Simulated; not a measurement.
System: C, space group P6/mmm (No. 191).

Structure:
```
CELL_PARAMETERS angstrom
2.45617 0.00000 0.00000
-1.22809 2.12711 0.00000
0.00000 0.00000 8.52380
ATOMIC_POSITIONS crystal
C 0.33333 0.66667 0.00000
C 0.66667 0.33333 0.00000
```

Calculation: deformation of a crystal at fixed volume, lengths along the axis scaled against those across it, fractional coordinates fixed, by plane-wave density functional theory with PAW datasets, free energies less that of the undisturbed cell, pressure positive in compression; scalar-relativistic. Level: r2SCAN, no spin polarisation.

```csv
setting,value
wave cutoff,500 eV
k mesh,24×24×6
occupations,Gaussian
smearing width,0.15 eV
k shift,"(0, 0, 0) (mesh steps)"
start,as given
path,axial
axis direction,"(0, 0, 1) (Cartesian unit vector)"
```

What does the calculation give for the energy change and pressure against relative axial ratio? The relative axial ratio takes the values 0.80, 0.85, 0.92, 0.96, 1.00, 1.05, 1.10, 1.20, 1.30.

The energy change is 347 meV/atom at relative axial ratio 0.80 and 612 meV/atom at 1.30; the lowest computed point is at relative axial ratio 1.00 (0 meV/atom), in a single well. The pressure rises from −21.0 GPa at relative axial ratio 0.80 to 35.8 GPa at 1.30, and changes sign near 1.00.

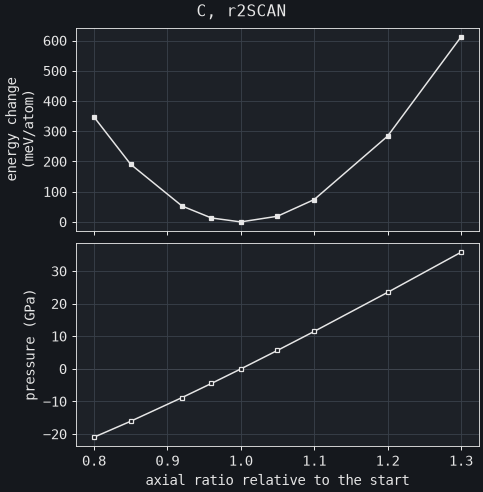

Caveats: reference crystal is not relaxed; the atomic fractions, and in a volume scan the shape, are frozen while scaling, which makes layered, chain and framework solids too stiff.

Time and hardware: 9 of the runs behind this (r2SCAN single point; inputs of 2 atoms) took 5 to 8.6 s of wall time each (median 5.6 s), on one thread of Intel Xeon 6975P-C (Granite Rapids). Launch command: `dft run input.yaml --threads 1 --pin off --max-ram 2560MiB --backend cpu --events-out ev --progress --plain --runs-dir out`. The hosts were shared, so the times are rough. The program was a development build.
